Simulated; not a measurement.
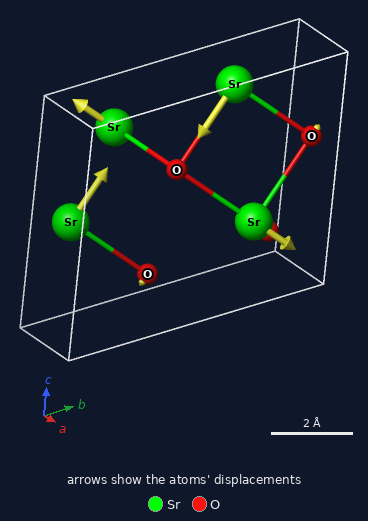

The lowest mode of solid SrO, space group P6₃/mmc (No. 194), at the zone centre of a doubled cell. Displacements are drawn as yellow arrows; their common scale and sign are arbitrary. The picture is a ball-and-stick view of the cell of the calculation, seen slightly off an axis.

Level of theory: DFT PBEsol, scalar-relativistic, plane waves, PAW. (plane-wave cutoff 420 eV; k-point mesh 6 × 6 × 6; occupations gaussian; smearing width 0.05 eV; no spin polarisation)

Frequencies are those without the non-analytic (LO–TO) term.

Is the structure stable against all modes at this point?

Yes: this softest mode has a real frequency, and so have all others here. That speaks for this wave vector alone: the rest of the zone isn't judged here. This is a doubly degenerate mode (one member of the set is drawn) at 113 cm⁻¹, the lowest level (the three translations aside). Atoms of one kind move against one another, with no net shift of any sublattice; it stretches the O–Sr bonds (2.55 Å). It changes sign from one half of the doubled cell to the other: it belongs to the zone boundary, q = (0, 1/2, 1/2) in the reciprocal vectors of the undoubled cell.

Time and hardware: the PBEsol phonon run behind this took 2.3 min of wall time on 2 threads of Arm Neoverse V1, with a peak memory of 0.8 GiB. Command: `dft run input.yaml --threads 2 --pin off --max-ram 5120MiB --backend cpu --events-out ev --progress --plain --runs-dir out`. The host was shared, so the time is rough. The program was a development build.
